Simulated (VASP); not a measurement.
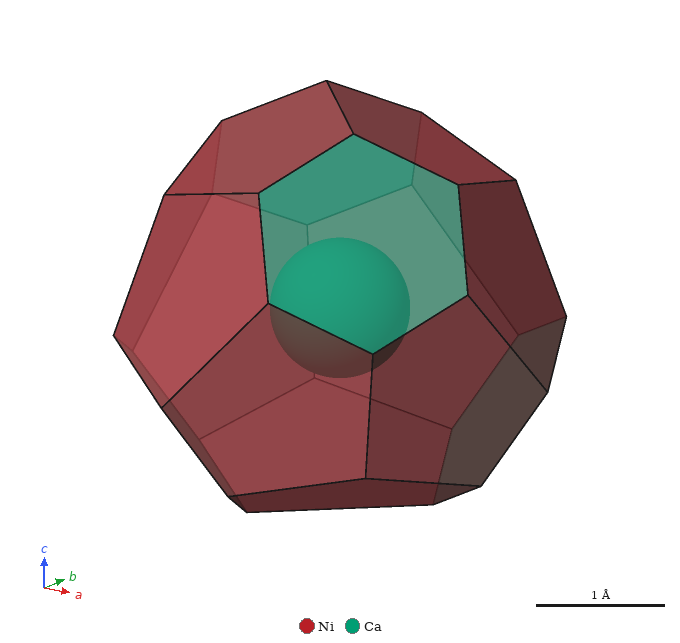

The polyhedron is the computed Voronoi (Dirichlet) cell of the central atom: each face lies in the plane that bisects the line to a neighbour. Central atom: Ca (8a) in CaNi2; faces take the colour of the neighbour behind them. Origin: coordinates from a relaxation with VASP, VASP Kohn-Sham DFT of a periodic cell, PBE with rVV10, VASP PAW PBE potentials, recommended.

CaNi2, space group Fd-3m:1 (No. 227), a = 7.166 Å, b = 7.166 Å, c = 7.166 Å, α = 90.00°, β = 90.00°, γ = 90.00°

```
site  Wyckoff       x       y       z
  Ni      16d  0.3750  0.8750  0.1250
  Ca       8a  0.2500  0.2500  0.2500
```

What is the volume of this Voronoi cell?

17.5 Å³, against a mean of 15.3 Å³ per atom in this structure.

How many faces does the cell have, and of which kinds?

16 faces, index ⟨0,0,12,4⟩: the cell of a Frank–Kasper Z16 (Friauf) site.

Which neighbours share a face with the central atom?

12 Ni (76 % of the solid angle) and 4 Ca (24 % of the solid angle).

Time and hardware: the VASP run behind this (6 atoms in its input) took 9.4 min on one MPI rank of Intel Xeon 6975P-C (Granite Rapids). Command: `mpirun -np 1 vasp_std > vasp.out`. The host was shared, so the time is rough.
